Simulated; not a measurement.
**Density-of-states calculation of Ba$_{2}$LaTaO$_{6}$ (part 1 of 2)**

- system: Ba$_{2}$LaTaO$_{6}$ (disordered cell, 20 atoms in the cell)
- method: DFT PBEsol, scalar-relativistic, plane waves, PAW, no spin polarisation

The structure derives from a Materials Project entry. It belongs to a series of runs on one base structure; here: the glass on a finer mesh. Figures and captions count atoms from 1; the log counts them from 0 in places.

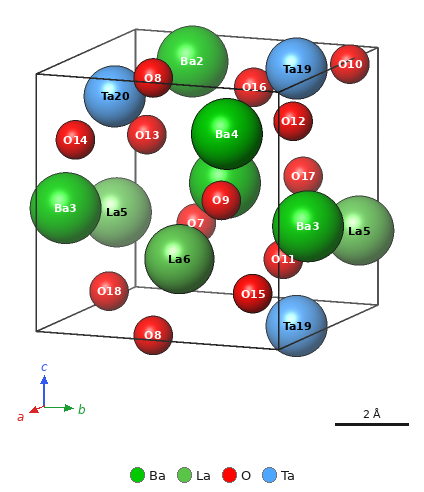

The input geometry (spheres-only view of the cell of the calculation, seen slightly off an axis; atoms are numbered from 1 in the order of the input).

**Input file**
```yaml
crystal:
  lattice:
    - [7.2504836544, 0.0, 0.0]
    - [0.0, 7.2504836544, 0.0]
    - [0.0, 0.0, 7.2504836544]
  atoms:
    - { symbol: Ba, position: [0.372445494, 0.5211243587, 0.5047708241] }
    - { symbol: Ba, position: [0.1545822133, 0.2979580694, 0.9229745228] }
    - { symbol: Ba, position: [0.643208658, -0.0253311669, 0.4154089016] }
    - { symbol: Ba, position: [0.9169641247, 0.7519063027, 0.8057710008] }
    - { symbol: La, position: [0.1296036028, 0.9756076949, 0.3100206333] }
    - { symbol: La, position: [0.8921182011, 0.5456935448, 0.3007690162] }
    - { symbol: O, position: [1.1029375794, 0.2927453265, 0.2854851551] }
    - { symbol: O, position: [0.7882508175, 0.3952623781, 0.9757607089] }
    - { symbol: O, position: [0.6924857385, 0.6369413276, 0.5005196226] }
    - { symbol: O, position: [0.187150319, 0.9605256122, -0.0347134517] }
    - { symbol: O, position: [0.4016329317, 0.7739987203, 0.2313568032] }
    - { symbol: O, position: [0.5974993838, 0.8942273966, 0.8096653057] }
    - { symbol: O, position: [0.4916392053, 0.2477366175, 0.6939064446] }
    - { symbol: O, position: [0.8782130012, 0.1112844195, 0.7309449658] }
    - { symbol: O, position: [0.8806371807, 0.8429593167, 0.1858246399] }
    - { symbol: O, position: [0.3107275165, 0.6144990584, 0.8720856877] }
    - { symbol: O, position: [0.0915664053, 0.7288037818, 0.4964044922] }
    - { symbol: O, position: [0.5248586996, 0.1054623056, 0.081526705] }
    - { symbol: Ta, position: [0.404746945, 0.8298402045, 0.9767514514] }
    - { symbol: Ta, position: [0.667314197, 0.1869033798, 0.86850505] }
basis:
  ecutwfc: 420
kpoints:
  mp_grid: { grid: [2, 2, 2] }
hamiltonian:
  xc: pbesol
scf:
  occupations: { method: gaussian, width: 0.05 }
  n_extra_bands: 140
output:
  forces: true
  stress: true
  eigenvalues: true
  populations: true
  dos: { projected: true, de: 0.05 }
  bader: true
```

Run on 8 threads of Arm Neoverse V2, 24 GiB of memory available, shared host.

Launch command:
```bash
dft run input.yaml --threads 8 --pin off --max-ram 14336MiB --backend cpu --events-out ev --progress --plain --runs-dir out
```

**Log**
```
La: projections on atomic orbitals take those of the free atom [Kr 4d10] 4f0 5s2 5p6 5d1 6s2, of charge +0.00 (hamiltonian.pseudopotentials.projection_atoms); the dataset's partial waves leave at most 1.9e-5 of an orbital's norm unspanned inside its sphere
scf.n_extra_bands = 140 over 80 filled bands (N_el = 160.0): the run solves 220 bands
Engine: dft, aarch64-unknown-linux-gnu
Pseudopotentials: kind: paw
Pseudopotential: Ba, paw, valence charge 10, recommended cutoff 420 eV (normal), Ba.paw
Pseudopotential: La, paw, valence charge 11, recommended cutoff 420 eV (normal), La.paw
Pseudopotential: O, paw, valence charge 6, recommended cutoff 420 eV (normal), O.paw
Pseudopotential: Ta, paw, valence charge 13, recommended cutoff 420 eV (normal), Ta.paw
Functional definition: PBEsol
  exchange = pbesol_x
  correlation = pbesol_c
Crystal: 20 atoms, lattice volume = 381.154 Å³
Basis set: ecut = 420 eV, 7441 PW (Γ), exchange–correlation on 100×100×100 points (8 copies of the dense FFT grid, shifted against one another)
Bands: 220, of which v1, the nominal top of the filled ones, is band 80 counted from 1 (79 counted from 0)
Symmetry: 1 space group operations
Space group: P1 (ITA 1), of the structure as read, at distance tolerance 7.3e-5 Å
k-points: 8
Non-local potential: Ba, projectors of the file, l = 0: 3, l = 1: 2, l = 2: 2, l = 3: 2
Non-local potential: La, projectors of the file, l = 0: 3, l = 1: 2, l = 2: 2, l = 3: 3
Non-local potential: O, projectors of the file, l = 0: 2, l = 1: 2, l = 2: 1
Non-local potential: Ta, projectors of the file, l = 0: 3, l = 1: 2, l = 2: 2, l = 3: 1
PAW form: soft (Blöchl's): semilocal exchange-correlation on the pseudo side does not see the compensation charge
PAW frozen core: Ba, regenerated for the run's functional, and the local potential with it (the file was generated under x = pbe(κ = 0.804, μ = 0.2195149727645171), c = pbe(β = 0.06672455060314922))
PAW frozen core: La, regenerated for the run's functional, and the local potential with it (the file was generated under x = pbe(κ = 0.804, μ = 0.2195149727645171), c = pbe(β = 0.06672455060314922))
PAW frozen core: O, regenerated for the run's functional, and the local potential with it (the file was generated under x = pbe(κ = 0.804, μ = 0.2195149727645171), c = pbe(β = 0.06672455060314922))
PAW frozen core: Ta, regenerated for the run's functional, and the local potential with it (the file was generated under x = pbe(κ = 0.804, μ = 0.2195149727645171), c = pbe(β = 0.06672455060314922))
PAW one-centre angular grid: Ba, 194 points (default); XC on 64 Gauss nodes
PAW one-centre angular grid: La, 590 points (default); XC on 64 Gauss nodes
PAW one-centre angular grid: O, 110 points (default); XC on 64 Gauss nodes
PAW one-centre angular grid: Ta, 590 points (default); XC on 64 Gauss nodes
Initial density: superposition of atomic densities (neutral atoms: chi_scale 0, normalization atom), corrected by the library's trained network
Initial wavefunctions: pseudopotential atomic-orbital guess
Functional: x = pbesol(κ = 0.804, μ = 0.12345679012345678), c = pbesol(β = 0.046)
SCF iter   1: F=—  HF=-62144.094987 eV  |F-HF|=—  |Δ(HF+E_count)|=         —  Δρ=1.30e-2  dr2=5.77e-1  ethr=1.77e-3  ⟨swp⟩=6.0  Hψ=9123  notcnv=0  defer=794
preconditioner: auto → Resta (q_TF=auto, 2.361 Å⁻¹)  ε∞=2.4  [insulator: Δε(μ)=2.560 eV  Ē_g=18.207 eV  σ=0.050 eV  W_gap=1.00  n_scr=80 (ndim 8)  ℏωp=21.9 eV  f_vac=0.101  D(μ)=0.00/eV (n_scr^D=0)  ε∞_Penn≈2.4]
SCF iter   2: F=—  HF=-62144.009873 eV  |F-HF|=—  |Δ(HF+E_count)|=   8.51e-2  Δρ=6.73e-3  dr2=1.63e-1  ethr=3.61e-4  ⟨swp⟩=2.0  Hψ=2282  notcnv=0  defer=1071
SCF iter   3: F=—  HF=-62143.975941 eV  |F-HF|=—  |Δ(HF+E_count)|=   3.39e-2  Δρ=1.30e-3  dr2=4.43e-3  ethr=1.02e-4  ⟨swp⟩=2.0  Hψ=1026  notcnv=0  defer=1071
SCF iter   4: F=—  HF=-62143.977747 eV  |F-HF|=—  |Δ(HF+E_count)|=   1.81e-3  Δρ=7.31e-4  dr2=1.92e-3  ethr=2.77e-6  ⟨swp⟩=2.0  Hψ=1340  notcnv=0  defer=1071
SCF iter   5: F=—  HF=-62143.977550 eV  |F-HF|=—  |Δ(HF+E_count)|=   1.97e-4  Δρ=1.73e-4  dr2=1.31e-4  ethr=1.20e-6  ⟨swp⟩=2.0  Hψ=1214  notcnv=0  defer=1071
SCF iter   6: F=—  HF=-62143.977629 eV  |F-HF|=—  |Δ(HF+E_count)|=   7.89e-5  Δρ=7.12e-5  dr2=2.63e-5  ethr=8.17e-8  ⟨swp⟩=2.0  Hψ=1148  notcnv=0  defer=1071
SCF iter   7: F=—  HF=-62143.976842 eV  |F-HF|=—  |Δ(HF+E_count)|=   7.87e-4  Δρ=4.12e-5  dr2=6.82e-6  ethr=1.65e-8  ⟨swp⟩=2.4  Hψ=2316  notcnv=0  defer=1071
SCF iter   8: F=—  HF=-62143.976844 eV  |F-HF|=—  |Δ(HF+E_count)|=   2.42e-6  Δρ=2.01e-5  dr2=1.66e-6  ethr=4.26e-9  ⟨swp⟩=2.0  Hψ=1226  notcnv=0  defer=1071
SCF iter   9: F=—  HF=-62143.976845 eV  |F-HF|=—  |Δ(HF+E_count)|=   1.10e-6  Δρ=6.03e-6  dr2=1.92e-7  ethr=1.04e-9  ⟨swp⟩=2.0  Hψ=1008  notcnv=0  defer=1071
SCF iter  10: F=—  HF=-62143.976846 eV  |F-HF|=—  |Δ(HF+E_count)|=   2.83e-7  Δρ=5.30e-6  dr2=1.08e-7  ethr=6.25e-11  ⟨swp⟩=15.2  Hψ=13859  notcnv=0
SCF iter  11: F=-62143.976846 eV  HF=-62143.976846 eV  |F-HF|=5.81e-9  |Δ(HF+E_count)|=   3.51e-9  Δρ=8.98e-7  dr2=3.25e-9  ethr=6.25e-11  ⟨swp⟩=3.1  Hψ=3226  notcnv=0
SCF 1 converged in 11 iterations: F = -62143.976846 eV  dr2 = 3.25e-9
  greatest PAW one-centre occupation: 1.000 electrons in one spin orbital (limit 2), on the Ta atom at site 18 (counted from 0), in its partial waves of l = 0
```

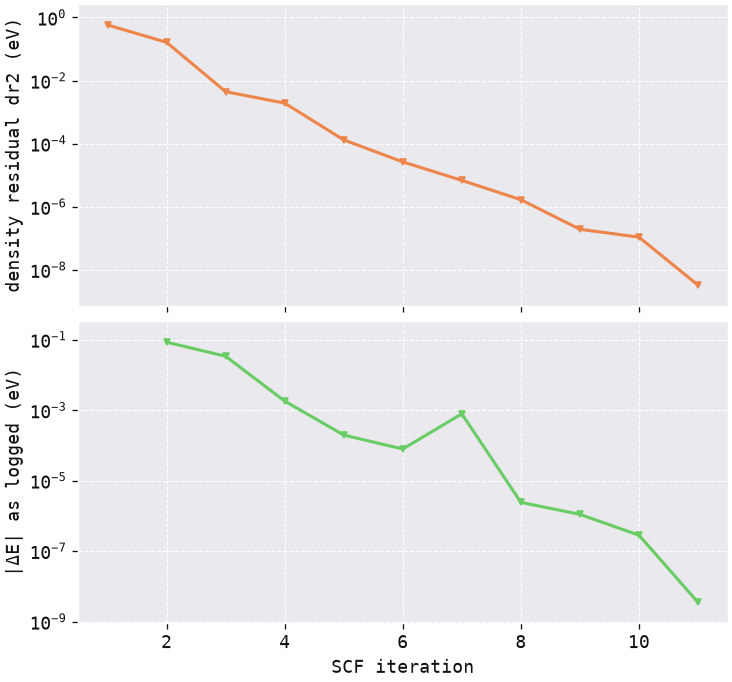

Convergence of the self-consistent field: density residual dr2 and size of the energy change against the SCF iteration. The residual falls at every step.

```
SCF converged after 11 iterations
Free energy (F): -62143.976846 eV
Harris-Foulkes:  -62143.976846 eV  (|F-HF|=5.81e-9)
Internal energy: -62143.976846 eV  (E = F + TS)
E sigma→0 (E₀):  -62143.976846 eV
Fermi energy:    8.702227 eV
--- Per-component energies (eV) ---
  E_band       = -776.240765
  E_kinetic    = 3892.892183
  E_local      = -10105.779378  (includes V_loc(G=0)·N_el)
  E_nonlocal   = 1047.210638
  E_hartree    = 3850.887446
  E_xc         = -2258.716487
  E_vxc        = -2374.196990  (∫ρ·V_xc dr)
  E_paw        = -49594.163422  (= ΣΔE_a)
  E_vpaw       = -938.169735  (= ΣTr[D̂ρ^β])
  E_aug_tail   = 0.029300  (compensation charges beyond the density's cutoff)
  E_ewald      = -8978.132625
  E_core_change = 1.795499  (= ΣΔE_core)
  E_smearing   = -0.000000  (= −TS)
  E_closure    = 0.000000  (closes the sum)
  Σ components = -62143.976846   (vs F -62143.976846, Δ=0.00e0)
--- Forces (eV/Å), atoms counted from 1 ---
  atom   1  Ba     0.08376545     0.03467138    -0.08075672
  atom   2  Ba    -0.03471474    -0.08536423    -0.06587963
  atom   3  Ba    -0.03008235    -0.01526811     0.12825580
  atom   4  Ba     0.08427374    -0.02634945    -0.05589871
  atom   5  La    -0.01911046     0.03279816    -0.09469035
  atom   6  La    -0.24456314    -0.03915005    -0.02425771
  atom   7  O      0.15247432     0.05765059     0.10194482
  atom   8  O      0.04550293     0.05444243     0.04050933
  atom   9  O      0.05573125    -0.05739549     0.02687899
  atom  10  O     -0.04550484     0.03746157     0.01123911
  atom  11  O      0.09331264     0.15193160     0.06804240
  atom  12  O     -0.12674136     0.13966950    -0.08838906
  atom  13  O      0.02627813     0.06259599     0.10487920
  atom  14  O     -0.02388879    -0.06403974     0.03453255
  atom  15  O      0.10079660     0.04429969    -0.02536510
  atom  16  O      0.04124917     0.08498808    -0.13907980
  atom  17  O     -0.07451583    -0.19280587    -0.06056210
  atom  18  O     -0.00894913    -0.03583969     0.04132754
  atom  19  Ta    -0.01022541    -0.17535620     0.06381027
  atom  20  Ta    -0.06509389    -0.00894413     0.01345850
  max |Σ_I F_I| component: 5.72e-6 eV/Å
--- Stress (GPa, compression-positive) ---
        2.053054      -2.281177      -1.370008
       -2.281177       0.014714      -2.770640
       -1.370008      -2.770640      -1.669905
  P = ⅓ Tr σ = 0.1326 GPa (1.326 kbar)
--- Band table (eV; the first three rows and the last of 8) ---
  k-point 0: bands = ["-59.8816", "-59.7057", "-26.7647", "-26.6532", "-26.5824", "-26.5153", "-26.3630", "-26.3363", "-22.7687", "-22.4141", "-18.2658", "-18.1785", "-17.6745", "-17.6380", "-10.2107", "-9.9203", "-9.8801", "-9.5688", "-9.2601", "-9.2221", "-9.1341", "-9.1242", "-8.9393", "-8.7469", "-8.5070", "-8.3443", "-6.4628", "-6.4101", "-5.8842", "-5.5334", "-5.3512", "-4.5058", "-3.6991", "-3.6075", "-3.4792", "-3.3191", "-3.2938", "-3.2308", "-2.9650", "-2.9305",
      "-2.8762", "-2.8177", "-2.6173", "-2.4883", "3.0179", "3.2397", "3.3301", "3.4379", "3.6251", "3.6539", "4.0342", "4.0914", "4.2501", "4.4203", "4.4927", "4.6039", "4.8591", "4.8759", "5.2734", "5.3685", "5.4240", "5.5097", "5.5908", "5.6233", "5.6917", "5.8085", "5.8272", "5.8618", "5.9421", "6.1068", "6.1671", "6.2177", "6.3721", "6.4175", "6.4879", "6.5362", "6.7035", "6.8023", "7.0045", "7.3019",
      "10.0292", "11.0379", "11.1727", "11.3322", "11.3936", "11.6675", "11.7461", "11.8992", "11.9783", "12.0269", "12.1247", "12.1421", "12.1978", "12.2857", "12.3210", "12.3299", "12.3977", "12.4499", "12.4882", "12.5970", "12.6798", "12.7289", "12.7617", "12.7871", "12.8624", "12.9008", "13.0530", "13.2193", "13.2952", "13.4276", "13.5955", "13.6964", "13.8050", "13.9168", "14.0551", "14.2994", "14.4309", "14.5493", "14.6832", "14.7059",
      "14.8647", "15.0381", "15.1232", "15.1554", "15.3446", "15.5342", "15.6320", "15.8301", "15.9091", "15.9444", "16.1304", "16.1989", "16.3478", "16.4135", "16.6847", "16.8664", "17.0275", "17.0410", "17.1821", "17.2169", "17.2862", "17.3469", "17.4131", "17.4270", "17.4763", "17.5122", "17.6000", "17.6682", "17.7134", "17.7416", "17.7806", "17.8170", "17.8378", "17.9179", "17.9753", "18.0379", "18.0711", "18.0815", "18.1424", "18.1629",
      "18.1797", "18.2224", "18.2434", "18.2879", "18.3666", "18.5315", "18.6671", "18.7315", "18.8667", "19.4320", "19.5854", "19.7744", "19.9304", "19.9696", "20.1402", "20.3960", "20.5707", "20.6581", "20.8349", "21.0541", "21.2360", "21.2632", "21.6770", "21.9470", "22.4054", "22.5086", "22.7887", "22.8575", "23.0570", "23.2237", "23.6962", "23.8478", "23.9043", "24.1664", "24.2858", "24.2971", "24.5786", "24.6255", "24.9914", "25.2373",
      "25.4021", "25.5009", "25.6781", "25.8005", "25.9256", "26.2332", "26.3594", "26.3969", "26.5778", "26.6100", "26.9196", "27.0865", "27.1578", "27.3257", "27.4765", "27.5501", "27.6080", "27.7183", "27.9330", "28.1105"]
```

Time and hardware: the PBEsol single point behind this (20 atoms in its input) needed 28 s on 8 threads of Arm Neoverse V2. The machine was shared, so the time is rough. The program was a development build.
